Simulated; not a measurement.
**Mending a single-point calculation on C**

System: C (8 atoms in the cell).
Method of run A: DFT, PBE, plane waves, PAW, PAW set soft_1.

The structure derives from an entry of the Crystallography Open Database. Text and figures count atoms from 1; the logs count them from 0 in places.

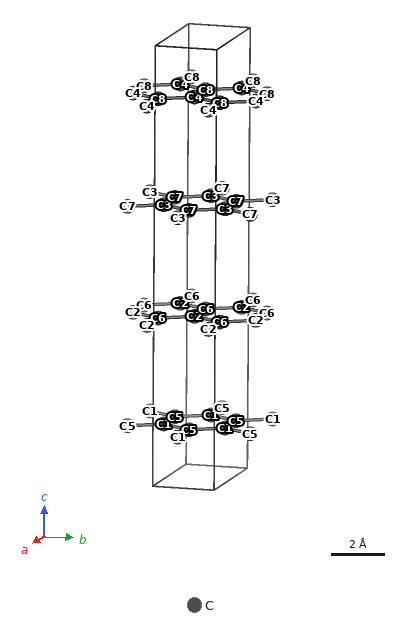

**Figure 1.** The structure (ball-and-stick view of the cell 2 times as large as that of the calculation, set on its symmetry axes, seen slightly off an axis; neighbours outside the cell are drawn fainter; atoms are numbered from 1 in the order of the input).

## Input, run A
```yaml
crystal:
  lattice:
    - [-1.2332440235, -2.1360288435, 0.0]
    - [1.2332440235, -2.1360288435, 0.0]
    - [0.0, -0.3560048072, 17.1871399176]
  atoms:
    - { symbol: C, position: [0.3229148444, 0.3229148444, 0.125] }
    - { symbol: C, position: [0.8020815111, 0.8020815111, 0.375] }
    - { symbol: C, position: [0.2812481778, 0.2812481778, 0.625] }
    - { symbol: C, position: [0.7604148444, 0.7604148444, 0.875] }
    - { symbol: C, position: [0.6562518222, 0.6562518222, 0.125] }
    - { symbol: C, position: [0.1354184889, 0.1354184889, 0.375] }
    - { symbol: C, position: [0.6145851556, 0.6145851556, 0.625] }
    - { symbol: C, position: [0.0937518222, 0.0937518222, 0.875] }
basis:
  ecutwfc: 520.0
kpoints:
  mp_grid: { grid: [12, 12, 2] }
hamiltonian:
  xc: pbe
  pseudopotentials: { kind: paw, paw: { folder: soft_1 } }
scf:
  occupations: { method: gaussian, width: 0.05 }
  convergence: { dr2_threshold: 0.0 }
  max_iter: 80
output:
  forces: true
  eigenvalues: true
  stress: true
```

Launched with:
```bash
dft run input.yaml --threads 4 --pin off --max-ram 8192MiB --backend cpu --events-out ev --progress --plain --runs-dir out
```

Hardware: 4 threads of Arm Neoverse N1, 98 GiB of memory available, shared host.

## Output (run A)
```
Error: invalid value for `scf.convergence.dr2_threshold`: must be finite and > 0; got 0 eV
```

### What should be changed in this input?

This input holds a deliberate fault: a threshold that can't be met (`scf.convergence.dr2_threshold`). The program refused the input: “invalid value for `scf.convergence.dr2_threshold`: must be finite and > 0; got 0 eV”

A run of the same system that converges differs from this input as follows (lines with − go, lines with + come):
```diff
-  convergence: { dr2_threshold: 0.0 }
-  max_iter: 80
```

## Output, shortened to warnings, some set-up lines, iterations and results (run B)
```
Basis set: ecut = 520 eV, 2441 PW (Γ), exchange–correlation on 40×40×256 points (8 copies of the dense FFT grid, shifted against one another)
Symmetry: 4 space group operations
k-points: 86 of 288
Initial density: superposition of atomic densities (chi_scale 0.1, normalization cell)
[...]
SCF iter   1: F=—  HF=-2012.090038 eV  |F-HF|=—  |Δ(HF+E_count)|=         —  Δρ=1.13e-1  dr2=1.05e1  ethr=3.10e-3  ⟨swp⟩=6.4  Hψ=10662  notcnv=0
SCF iter   2: F=—  HF=-2007.496442 eV  |F-HF|=—  |Δ(HF+E_count)|=    4.59e0  Δρ=3.01e-2  dr2=4.23e-1  ethr=3.10e-3  ⟨swp⟩=3.3  Hψ=5632  notcnv=0  defer=299
SCF iter   3: F=—  HF=-2007.539377 eV  |F-HF|=—  |Δ(HF+E_count)|=   4.29e-2  Δρ=3.35e-3  dr2=1.18e-2  ethr=1.32e-3  ⟨swp⟩=2.5  Hψ=4303  notcnv=0  defer=303
SCF iter   4: F=—  HF=-2007.541485 eV  |F-HF|=—  |Δ(HF+E_count)|=   2.11e-3  Δρ=1.74e-3  dr2=2.30e-3  ethr=3.68e-5  ⟨swp⟩=2.1  Hψ=3471  notcnv=0  defer=303
SCF iter   5: F=—  HF=-2007.541145 eV  |F-HF|=—  |Δ(HF+E_count)|=   3.40e-4  Δρ=3.79e-4  dr2=1.07e-4  ethr=7.18e-6  ⟨swp⟩=2.0  Hψ=3178  notcnv=0  defer=303
SCF iter   6: F=—  HF=-2007.541138 eV  |F-HF|=—  |Δ(HF+E_count)|=   6.44e-6  Δρ=6.46e-5  dr2=3.23e-6  ethr=3.34e-7  ⟨swp⟩=2.5  Hψ=3290  notcnv=0  defer=303
SCF iter   7: F=—  HF=-2007.541255 eV  |F-HF|=—  |Δ(HF+E_count)|=   1.17e-4  Δρ=1.07e-5  dr2=1.04e-7  ethr=3.13e-10  ⟨swp⟩=11.7  Hψ=14024  notcnv=0
SCF iter   8: F=-2007.541256 eV  HF=-2007.541256 eV  |F-HF|=6.09e-10  |Δ(HF+E_count)|=   1.23e-7  Δρ=2.48e-6  dr2=5.84e-9  ethr=3.13e-10  ⟨swp⟩=5.5  Hψ=7924  notcnv=0
SCF 1 converged in 8 iterations: F = -2007.541256 eV  dr2 = 5.84e-9
SCF converged after 8 iterations
Free energy (F): -2007.541256 eV
Harris-Foulkes:  -2007.541256 eV  (|F-HF|=6.09e-10)
Internal energy: -2007.539713 eV  (E = F + TS)
E sigma→0 (E₀):  -2007.540484 eV
Entropy (-TS):   -0.001543 eV (-0.193 meV/atom)
Fermi energy:    4.548858 eV
--- Per-component energies (eV) ---
  E_band       = -147.091252
  E_kinetic    = 707.229364
  E_local      = -1782.663288  (includes V_loc(G=0)·N_el)
  E_nonlocal   = 187.634107
  E_hartree    = 632.796030
  E_xc         = -375.333601
  E_vxc        = -462.129519  (∫ρ·V_xc dr)
  E_paw        = -800.814679  (= ΣΔE_a)
  E_vpaw       = -62.753645  (= ΣTr[D̂ρ^β])
  E_aug_tail   = 0.000002  (compensation charges beyond the density's cutoff)
  E_ewald      = -576.387649
  E_smearing   = -0.001543  (= −TS)
  E_closure    = 0.000000  (closes the sum)
  Σ components = -2007.541256   (vs F -2007.541256, Δ=0.00e0)
--- Forces (eV/Å), atoms counted from 1 ---
  atom   1  C      0.00000000    -0.00018695     0.00126481
  atom   2  C      0.00000000    -0.00018610     0.00011168
  atom   3  C      0.00000000    -0.00006172     0.00020037
  atom   4  C      0.00000000    -0.00011876     0.00140969
  atom   5  C      0.00000000     0.00011876    -0.00140969
  atom   6  C      0.00000000     0.00006172    -0.00020037
  atom   7  C      0.00000000     0.00018610    -0.00011168
  atom   8  C      0.00000000     0.00018695    -0.00126481
  max |Σ_I F_I| component: 2.17e-19 eV/Å
--- Stress (GPa, compression-positive) ---
        0.074428       0.000000       0.000000
        0.000000       0.047157      -0.004540
        0.000000      -0.004540      -0.012463
  P = ⅓ Tr σ = 0.0364 GPa (0.364 kbar)
```

## The two runs side by side

```csv
quantity,run A,run B
outcome,refused,converged
free energy per atom (eV),–,−250.9427
gap on the mesh (eV),–,0.01
pressure (GPa),–,0.04
volume per atom (Å³),–,11.32
largest force (eV/Å),–,0.001
SCF iterations,–,8
irreducible k-points,–,86
plane waves at Γ,–,2441
```
